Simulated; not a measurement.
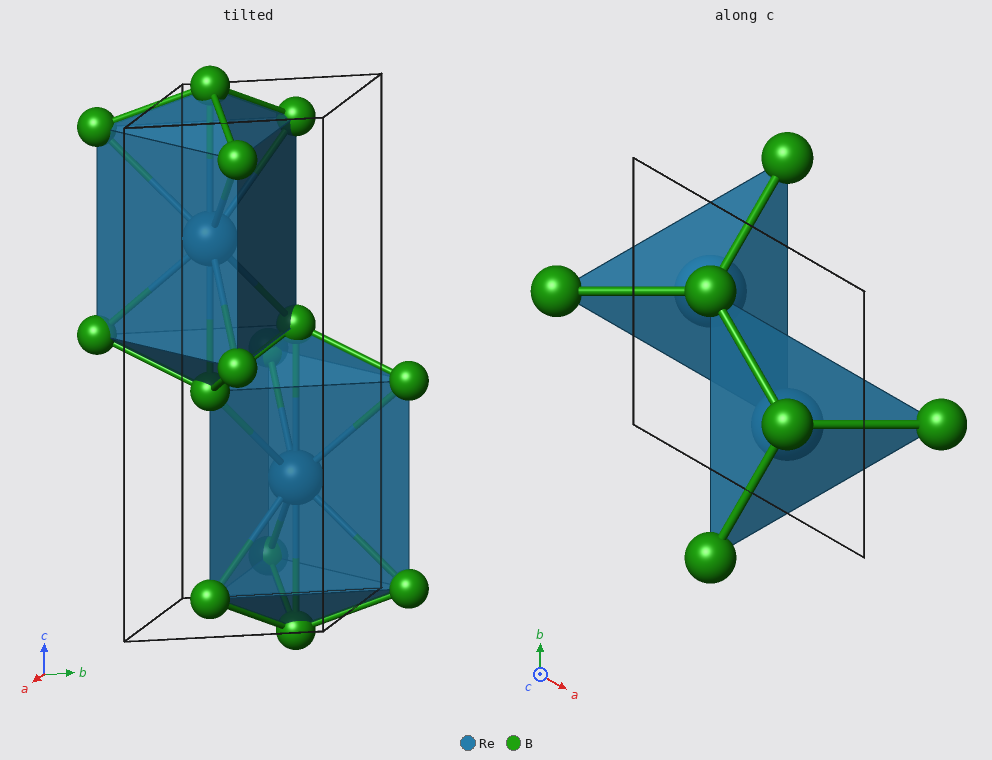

Crystal structure, polyhedral style, seen slightly off an axis and along the c axis. The parallelepiped is the conventional unit cell. A few atoms beyond the faces are included.

ReB₂, space group P6_3/mmc (No. 194), a = 2.909 Å, b = 2.909 Å, c = 7.499 Å, α = 90.00°, β = 90.00°, γ = 120.00°. The structure comes from a structure as deposited in the Crystallography Open Database. Earlier steps of the study, as a rule a relaxation of our own, may have changed the cell and positions, so they can lie some per cent off the listed ones. The program was used for an electronic-structure calculation on it.

This one geometry was computed with an electronic-structure code (DFT, plane waves, PAW) at five levels of theory: PBEsol, r2SCAN, PBE, LDA and PBE with spin-orbit coupling.

Question: Which level gives the highest pressure at this volume, and what does that say about its equilibrium volume?

Answer: Highest: PBE (0.0 GPa) and PBE with spin-orbit coupling (-0.2 GPa), which points to the largest equilibrium volume. Lowest, with the smallest volume: LDA (-12.5 GPa). Levels within 0.5 GPa of each other can't be told apart.

Question: How does the band gap change with the level of theory?

Answer: All levels give a metal.

Question: Collect the results in a table.

Answer:
| level | cutoff (eV) | k-mesh of the run's cell | gap (eV) | pressure (GPa) |
| --- | --- | --- | --- | --- |
| PBEsol | 420 | 12×12×4 | metal | -6.6 |
| r2SCAN | 500 | 12×12×4 | metal | -3.6 |
| PBE | 420 | 12×12×4 | metal | 0.0 |
| LDA | 420 | 12×12×4 | metal | -12.5 |
| PBE with spin-orbit coupling | 420 | 12×12×4 | metal | -0.2 |

Gaps are taken on the k-mesh, the band path or extra points of each run.

Wall-clock times with 6 atoms in the input: LDA single point, 1.4 s; PBEsol single point, 1.4 s; r2SCAN single point, 3.1 s; PBE single point with spin-orbit coupling, 13 s; PBE single point, 21 s. They ran on 4 threads of Arm Neoverse V2. Launch command: `dft run input.yaml --threads 4 --pin off --max-ram 7168MiB --backend cpu --events-out ev --progress --plain --runs-dir out`. The times give a sense of scale, and aren't a controlled comparison. The hosts were shared, so the times are rough. The program was a development build.
